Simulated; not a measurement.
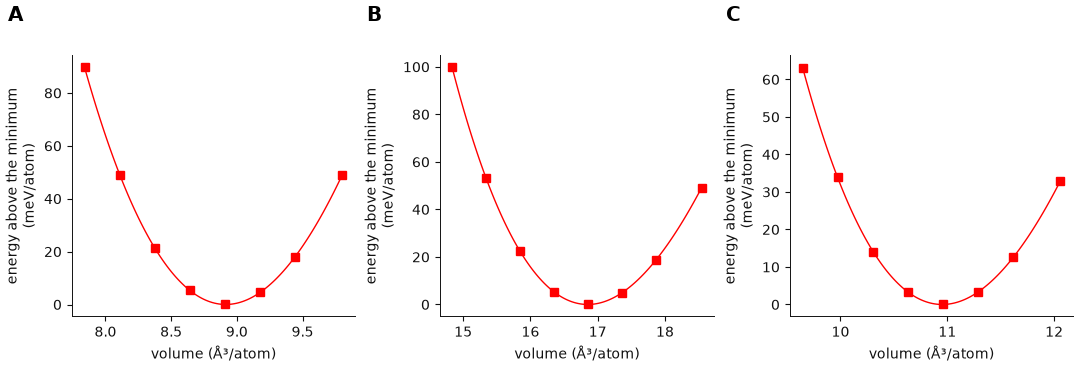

Each panel shows the energy above the minimum against volume for one of these solids: CrN, Fm-3m (No. 225); MnO, Fm-3m (No. 225); Ti₃Al, Fm-3m (No. 225).

Computed with an electronic-structure code: third-order Birch-Murnaghan fit to density functional energies at scaled volumes of the given relaxed cell, shape and atoms relaxed at each volume; energies count from the fitted minimum; plane waves with PAW datasets, Γ-centred k mesh. Level: PBE, collinear spin. The state reached is ferromagnetic.

**Match the panels to the solids.**

A is CrN (energy above the minimum from 0.2 meV/atom to 89.7 meV/atom, V0 8.916 Å³/atom, B0 197 GPa); B is Ti₃Al (energy above the minimum from 0.0 meV/atom to 99.8 meV/atom, V0 16.85 Å³/atom, B0 108 GPa); C is MnO (energy above the minimum from 0.2 meV/atom to 63.1 meV/atom, V0 10.95 Å³/atom, B0 109 GPa).

For CrN, limits of the calculation: another magnetic order may lie lower.

For MnO, limits of the calculation: another magnetic order may lie lower.

Wall times with 2 to 4 atoms in the input, where recorded: PBE single point (21 runs), 7.4 to 22 s each; PBE cell relaxation (3 runs), 25 to 56 s each. They ran on one thread of Arm Neoverse V1 or Arm Neoverse V2. Each time covers all that its run computed. The hosts were shared, so the times are rough. The program was a development build.
